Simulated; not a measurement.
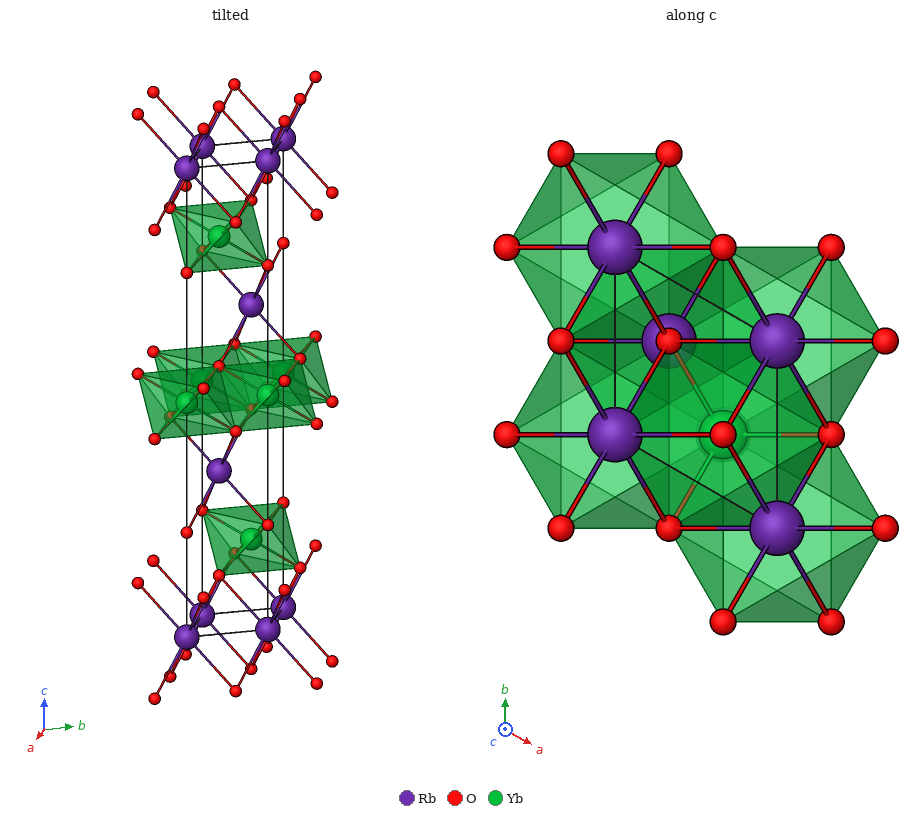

We look at a polyhedral model of the crystal slightly off an axis and along the c axis. The edges of the conventional unit cell are marked. Some atoms of the next cells are drawn as well. Cell: a = 3.46 Å, b = 3.46 Å, c = 19.52 Å, α = 90.00°, β = 90.00°, γ = 120.00°.

Where the cell comes from: a structure as deposited in the Crystallography Open Database, scaled to 104.5 % of the listed volume. No relaxation was applied. The program was used for an electronic-structure calculation on it.

Question: Caption:

Answer: Formula: RbYbO2. Space group: R-3m (No. 166). Lattice: rhombohedral (trigonal R). In the cell are 3 Rb, 3 Yb, 6 O, which makes 3 formula units. The polyhedra are YbO6 octahedra; they share edges. Rb is coordinated by six O at about 2.9 Å. The coordination shell of O holds three Rb and three Yb in a distorted octahedral arrangement (about 2.9 Å to Rb, 2.3 Å to Yb). The neighbours of Yb are six O in a distorted octahedral arrangement at about 2.3 Å. With all bonds counted the structure is a three-dimensional framework. Leaving out the bonds to Rb, what remains is YbO2 layers parallel to (001).

Run with DFT, PAW plane waves, PBE+U and these settings: an energy cutoff of 420 eV, k-points about 0.35 Å⁻¹ apart, Methfessel-Paxton smearing of 0.015 eV, U_eff = 4.79 eV on Yb f, collinear spins.

Question: Which atoms carry magnetic moments in this run, and how do they order?

Answer: The state reached is antiferromagnetic. Sizes: Yb 0.9 μB; net moment 0.0 μB in the run's cell of 8 atoms.

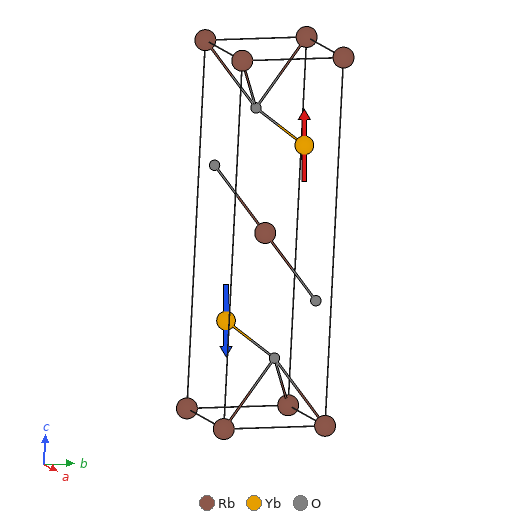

Site moments above 0.25 μB as arrows, small induced ones on non-metal atoms left out (red along the largest or up, blue against, purple across). The run's cell of 8 atoms is drawn in a reduced setting, so axes and origin can differ from the first picture.

Question: Predict the gap.

Answer: A semiconductor at this level, with a gap of 1.58 eV on the k-mesh.

Question: State the Bader charges by element.

Answer: Rb +0.78 e; Yb +2.04 e; O -1.41 e.

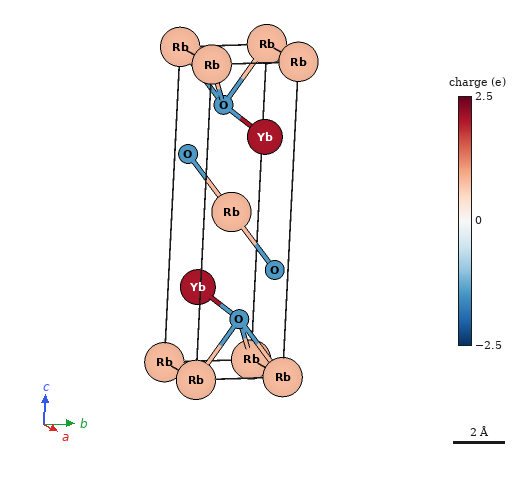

The atoms coloured by those charges. The run's cell of 8 atoms is drawn in a reduced setting, so axes and origin can differ from the first picture.

Question: Has the structure come to rest?

Answer: No. The largest force is 0.33 eV/Å, on O. The pressure is 0.8 GPa, so the cell would expand.

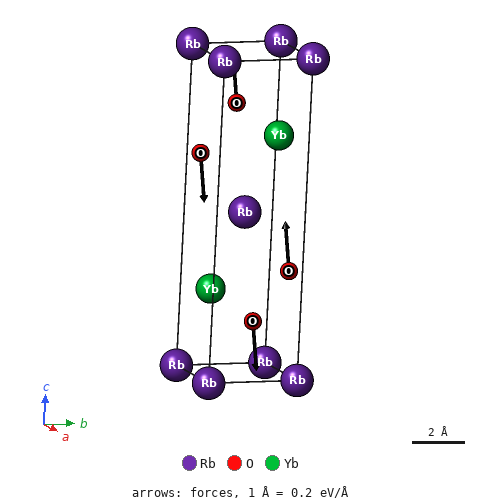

The forces as arrows. The run's cell of 8 atoms is drawn in a reduced setting, so axes and origin can differ from the first picture.

The run behind this (8 atoms in its input) took 7.7 min of wall time on one thread (processor not recorded). The program was a development build.
